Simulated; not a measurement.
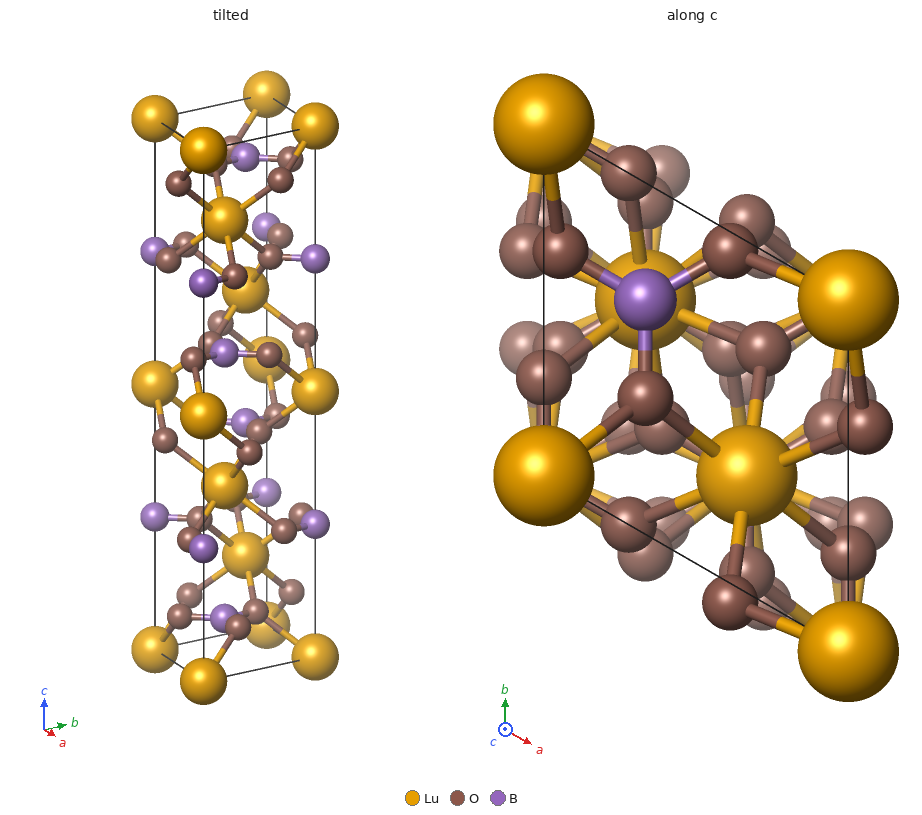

The figure gives a ball-and-stick picture of the atoms, viewed slightly off an axis and along the c axis. The wireframe shows the conventional unit cell. Cell: a = 4.90 Å, b = 4.90 Å, c = 16.17 Å, α = 90.00°, β = 90.00°, γ = 120.00°.

The structure is a structure as deposited in the Crystallography Open Database, scaled to 99.3 % of the listed volume; no relaxation was done. It went into a calculation with the program.

**Give a description of the structure.**

It has the composition LuBO3. The structure has R-3c (No. 167) symmetry and a rhombohedral (trigonal R) lattice. The cell has 30 atoms, namely 6 Lu, 6 B, 18 O. Lu is linked to six O in an octahedral arrangement at about 2.2 Å. Each O atom is coordinated by two Lu and one B in a distorted trigonal planar arrangement (about 2.2 Å to Lu, 1.4 Å to B). Around each B lie three O in a trigonal planar arrangement at about 1.4 Å. The bonds build a three-dimensional framework.

The calculation used DFT, PAW plane waves, PBE, with 420 eV cutoff, k-points about 0.24 Å⁻¹ apart, Fermi-Dirac smearing of 0.1 eV, no spin polarisation.

**What is the electronic character?**

An insulator at this level, with a gap of 5.18 eV on the k-mesh.

**Give the Bader charge of each element.**

Lu +2.24 e; B +2.35 e; O -1.53 e.

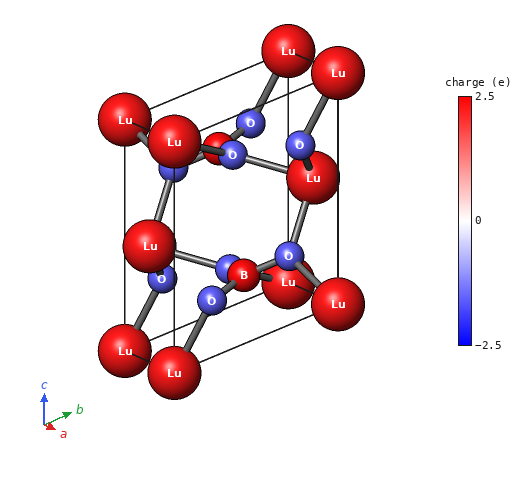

The atoms coloured by those charges. The run's cell of 10 atoms is drawn, so axes and origin can differ from the first picture.

**Can this geometry be taken as optimised?**

No. The largest force is 0.75 eV/Å, on O. The pressure is 6.6 GPa, so the cell would expand.

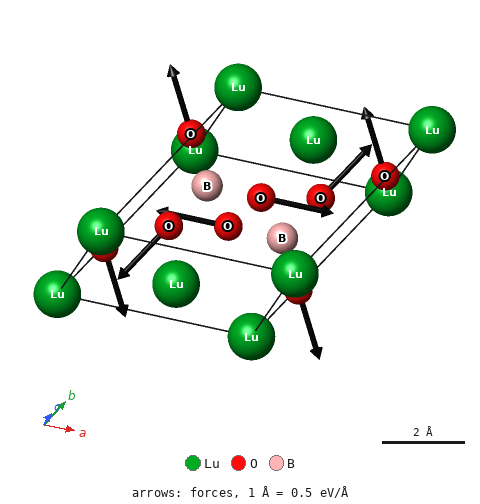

The forces as arrows. The run's cell of 10 atoms is drawn, so axes and origin can differ from the first picture.

Run time: the run behind this (10 atoms in its input) needed 1.8 min (wall time) on one thread (processor not recorded). The program was a development build.
